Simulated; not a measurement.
```cif
data_structure
_symmetry_space_group_name_H-M 'P 1'
_symmetry_Int_Tables_number 1
_cell_length_a 4.7606
_cell_length_b 4.7606
_cell_length_c 3.2001
_cell_angle_alpha 90.000
_cell_angle_beta 90.000
_cell_angle_gamma 90.000
_cell_volume 72.52
loop_
_atom_site_label
_atom_site_type_symbol
_atom_site_fract_x
_atom_site_fract_y
_atom_site_fract_z
_atom_site_occupancy
Sn1 Sn 0.50000 0.50000 0.50000 1
Sn2 Sn 0.00000 0.00000 0.00000 1
O1 O 0.19412 0.80588 0.50000 1
O2 O 0.80588 0.19412 0.50000 1
O3 O 0.30588 0.30588 0.00000 1
O4 O 0.69412 0.69412 0.00000 1
```

Space group P4₂/mnm; a cell that goes back to a database of computed crystals (as listed there, or changed since), not necessarily the ambient phase; started from the database structure prototype, which need not be the ambient phase.

Method: DFT, r2SCAN, plane waves, PAW.

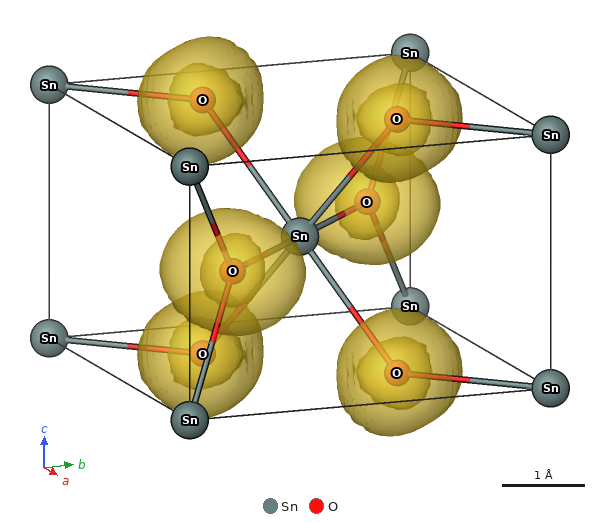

SnO2. Isosurface of the electron localisation function at 0.75 (yellow), seen slightly off an axis. Core shells and regions of very low density are left out. Sticks mark near contacts.

In a PAW calculation such maps are meaningful between the atoms, not at the nuclei.

**Describe the localisation domains.**

The surface consists of four regions wrapped around O (the valence shell of each), counted in one cell of 6 atoms. Regions shared between cells count once. Along the contacts the grid gives the following. Sn–O (2.06 Å): the ELF peaks at about 0.80 in the valence shell of O, 0.6 Å from its nucleus, and is about 0.25 at the midpoint; no shared electron pair shows on this line.

**Does the calculation make it a metal, or give it a gap?**

It is gapped, with a Kohn–Sham gap of 1.8 eV on the k-point mesh (the band edges may lie off the mesh, which would make the gap smaller).

The r2SCAN relaxation behind this (6 atoms in its input) took 20 s (wall time) on 4 threads of Arm Neoverse V1, with a peak memory of 0.59 GiB. Launch command: `dft run input.yaml --threads 4 --pin off --max-ram 6451MiB --backend cpu --events-out ev --progress --plain --runs-dir out`. The host was shared, so the time is rough. The program was a development build.
